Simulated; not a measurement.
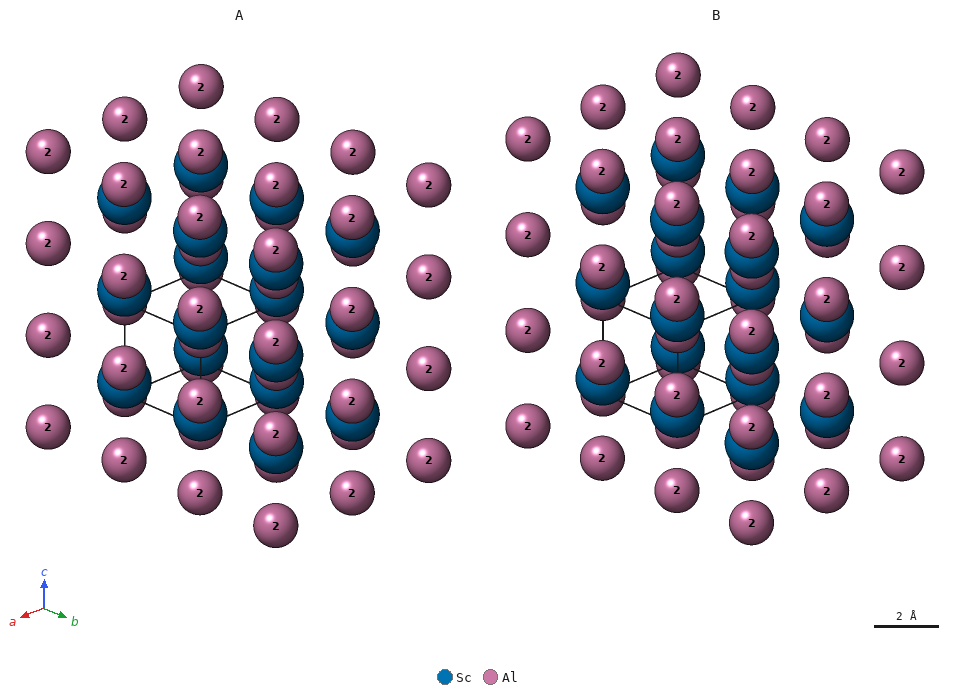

Two geometries of a crystal of ScAl (set up in Pm-3m): one is the relaxed structure, the other was perturbed away from it. The picture is a spheres-only view of the cell of the calculation, repeated 2 × 3 × 3 with one cell outlined, seen from a free direction.

The calculation used DFT PBEsol, scalar-relativistic, plane waves, PAW. (plane-wave cutoff 420 eV; k-point mesh 16 × 16 × 16; occupations gaussian; smearing width 0.1 eV; no spin polarisation)

Q: Which is the distorted one, and what does the distortion cost?

A: Structure A is the perturbed one. Uniaxial strain along c, −4.0 %, is applied. The a and b axes and the atoms are relaxed. The energy rises by 4.4 meV per atom. Pressure: 0.0 GPa before, 0.6 GPa after. The principal stresses (compression positive) are 1.9 GPa along c and none across it. The drawn cell changes as follows: a = b 3.344 → 3.402 Å (+1.7 %), c 3.344 → 3.211 Å (−4.0 %); the volume changes by −0.6 %. No atom moves by more than 0.005 Å relative to the cell. Some distances before and after: Sc–Sc 3.344 → 3.211 to 3.402 Å, Al–Sc 2.896 → 2.892 Å. The space group (tolerance 0.01 Å) goes from Pm-3m (No. 221) to P4/mmm (No. 123).

Wall-clock times with 2 atoms in the input, where recorded: PBEsol single point, 3 s on one thread of Intel Xeon Platinum 8375C (Ice Lake); PBEsol cell relaxation, 40 s on one thread of Arm Neoverse V2. Each time covers all that its run computed. The hosts were shared with other jobs. The program was a development build.
